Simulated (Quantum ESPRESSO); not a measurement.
**A series of single points on Ir**

System: Ir (Fm-3m, 1 atom in the cell).
Method: Kohn-Sham DFT of a periodic cell, r2SCAN, SG15 PBE 1.2, no spin polarisation (Quantum ESPRESSO 7.5).

The 7 runs differ only in the geometry, by an even scaling of the cell at fixed fractional positions. The structure derives from an entry of the Crystallography Open Database.

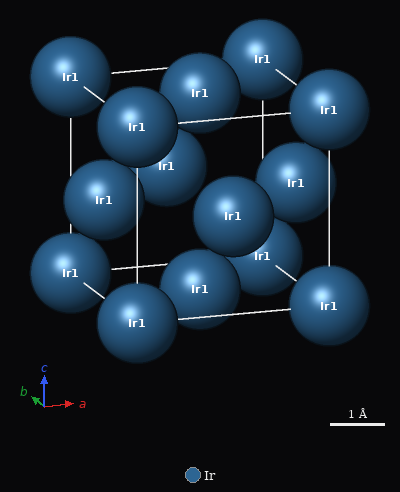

Figure 1. The structure of run 4 (spheres-only view of the cell 4 times as large as that of the calculation, set on its symmetry axes, seen slightly off an axis; atoms are numbered from 1 in the order of the input).

**Input of run 4**
```
&CONTROL
  calculation = 'scf'
  prefix = 'pwscf'
  outdir = './tmp'
  pseudo_dir = './pseudo'
  tstress = .true.
  disk_io = 'nowf'
/
&SYSTEM
  ibrav = 0
  nat = 1
  ntyp = 1
  ecutwfc = 68
  nbnd = 15
  input_dft = 'r2scan'
  occupations = 'smearing'
  smearing = 'fd'
  degauss = 0.00367493
  nosym = .true.
  nr1 = 32
  nr2 = 32
  nr3 = 32
/
&ELECTRONS
  conv_thr = 1d-08
  electron_maxstep = 120
  mixing_beta = 0.5
/
ATOMIC_SPECIES
Ir   192.2170 Ir_ONCV_PBE-1.2.upf
CELL_PARAMETERS angstrom
   0.0000000000    1.9156000000    1.9156000000
   1.9156000000    0.0000000000    1.9156000000
   1.9156000000    1.9156000000    0.0000000000
ATOMIC_POSITIONS crystal
Ir     0.0000000000    0.0000000000    0.0000000000
K_POINTS automatic
9 9 9 0 0 0
```

Command:
```bash
OMP_NUM_THREADS=1 mpirun -n 4 pw.x -nk 4 -in pw.in > pw.out
```

Lattice vectors (Å) and fractional positions of run 4:
```
   0.000000    1.915600    1.915600
   1.915600    0.000000    1.915600
   1.915600    1.915600    0.000000
Ir  0.000000  0.000000  0.000000
```

Run 5 differs from it as follows:
```diff
-   0.0000000000    1.9156000000    1.9156000000
-   1.9156000000    0.0000000000    1.9156000000
-   1.9156000000    1.9156000000    0.0000000000
+   0.0000000000    1.9282864624    1.9282864624
+   1.9282864624    0.0000000000    1.9282864624
+   1.9282864624    1.9282864624    0.0000000000
```

**Results, with one run withheld**

| run | volume per atom (Å³) | free energy per atom, from the lowest run given (meV) | pressure (GPa) |
| --- | --- | --- | --- |
| 1 | 13.215 | 86.10 | 31.60 |
| 2 | 13.496 | 40.26 | 20.84 |
| 3 | 13.778 | 12.22 | 11.28 |
| 4 | 14.059 | 0.00 | 2.79 |
| 5 | 14.340 | ? | ? |
| 6 | 14.621 | 16.08 | −11.42 |
| 7 | 14.902 | 41.39 | −17.33 |

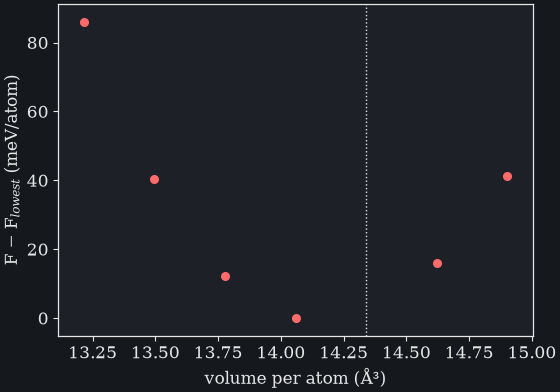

Figure 2. Free energy per atom of the runs given; the dotted line marks run 5.

Estimate the energy of run 5 from the others.

A cubic polynomial in V^(−2/3) (the Birch–Murnaghan form), fitted to the 6 runs given, misses them by at most 0.03 meV per atom. With x = V^(−2/3) − 0.17223 Å⁻², it reads F = 1.6187 + 3624.8 x + 1.3276e+06 x² + 3.8003e+06 x³ (meV per atom). At run 5 it gives 1.83 meV per atom, and the run itself gives 1.82. The slope of the fit gives a pressure −dF/dV of −4.72 GPa there, and the run prints −4.74 GPa. The fit has its minimum at 14.160 Å³ per atom, where V d²F/dV² gives 385 GPa: the bulk modulus at this level, since symmetry fixes the shape and the positions.

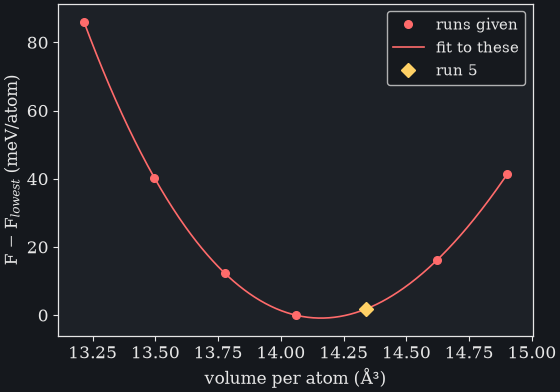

Figure 3. The fit and the withheld run.

**Some lines of the output (run 5)**
```
[...]
     unit-cell volume          =      96.7701 (a.u.)^3
     number of k points=   365  Fermi-Dirac smearing, width (Ry)=  0.0037
     total energy              =    -212.43818762 Ry
     total energy              =    -212.47134043 Ry
     total energy              =    -212.47217447 Ry
     total energy              =    -212.47221073 Ry
     total energy              =    -212.47221479 Ry
     total energy              =    -212.47221532 Ry
     total energy              =    -212.47221536 Ry
     the Fermi energy is    25.0955 ev
!    total energy              =    -212.47221537 Ry
     The total energy is F=E-TS. E is the sum of the following terms:
     Computing stress (Cartesian axis) and pressure
          total   stress  (Ry/bohr**3)                   (kbar)     P=      -47.40
```

Notes: Further notes kept with the run: potentials made for another functional. Points of doubt noted for this run: coarse mesh; potentials made for another functional. Spin–orbit coupling is left out, which matters for Ir.

Time and hardware: 7 timed runs behind this (r2SCAN single point) took 78 to 96 s of wall time each (median 83 s), on 4 MPI ranks of AMD EPYC 7R43 (Zen 3). The hosts were shared with other jobs.
